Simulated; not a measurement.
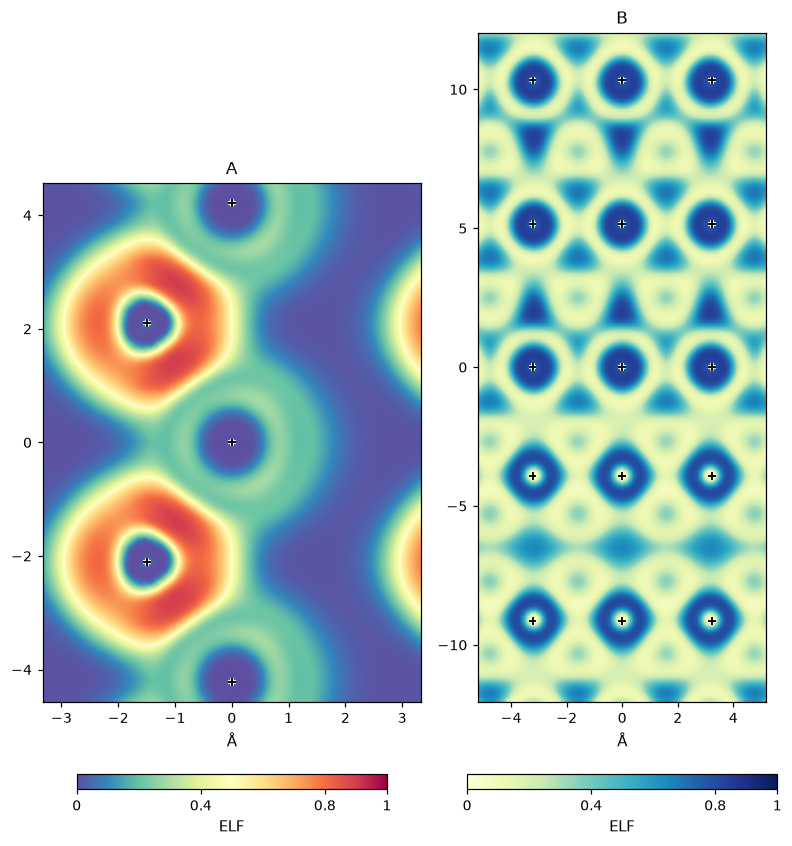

The ELF of 2 systems, each on a plane through atoms (crosses mark nuclei in the plane).

Level of theory: DFT PBE, scalar-relativistic, plane waves, PAW.

System 1: InP, the (011) plane of the conventional cell. Space group F-43m.

```
In P
1.0
     5.96007    0.00000    0.00000
     0.00000    0.00000   -5.96007
     0.00000    5.96007    0.00000
In P
4 4
Direct
  0.50000 0.50000 0.00000
  0.00000 0.50000 0.50000
  0.00000 0.00000 0.00000
  0.50000 0.00000 0.50000
  0.75000 0.75000 0.25000
  0.25000 0.75000 0.75000
  0.25000 0.25000 0.25000
  0.75000 0.25000 0.75000
```

System 2: Hf₃N₂, the (010) plane of the conventional cell. Space group R-3m; a structure from a database of computed crystals, not necessarily the ambient phase.

```
Hf N
1.0
     3.22553    0.00000    0.00000
    -1.61276    2.79339    0.00000
     0.00000    0.00000   23.38694
Hf N
9 6
Direct
  0.66667 0.33333 0.11262
  0.33333 0.66667 0.44595
  0.00000 0.00000 0.77929
  0.00000 0.00000 0.22071
  0.66667 0.33333 0.55405
  0.33333 0.66667 0.88738
  0.00000 0.00000 0.00000
  0.66667 0.33333 0.33333
  0.33333 0.66667 0.66667
  0.33333 0.66667 0.27816
  0.00000 0.00000 0.61149
  0.66667 0.33333 0.94483
  0.33333 0.66667 0.05517
  0.00000 0.00000 0.38851
  0.66667 0.33333 0.72184
```

Question: Match each panel to its system.

Answer: Panel A is system 1, InP: the plane holds In and P. In–P (2.58 Å): the ELF peaks at about 0.90 in the valence shell of P, 0.8 Å from its nucleus, and is about 0.55 at the midpoint. Panel B is system 2, Hf₃N₂: the plane holds Hf and N. Hf–Hf (3.23 Å): the ELF is about 0.20 at the midpoint: no localised pair shows between them.

Wall times: PBE cell relaxation (2 atoms), 4.6 s on 2 threads of Arm Neoverse V2; PBE single point (5 atoms), 2.7 min on one thread of Intel Xeon Platinum 8259CL (Skylake/Cascade Lake). Launch command of the longer: `dft run input.yaml --threads 1 --pin off --max-ram 2560MiB --backend cpu --events-out ev --progress --plain --runs-dir out`. This isn't a like-for-like benchmark. The hosts were shared, and the program was a development build.
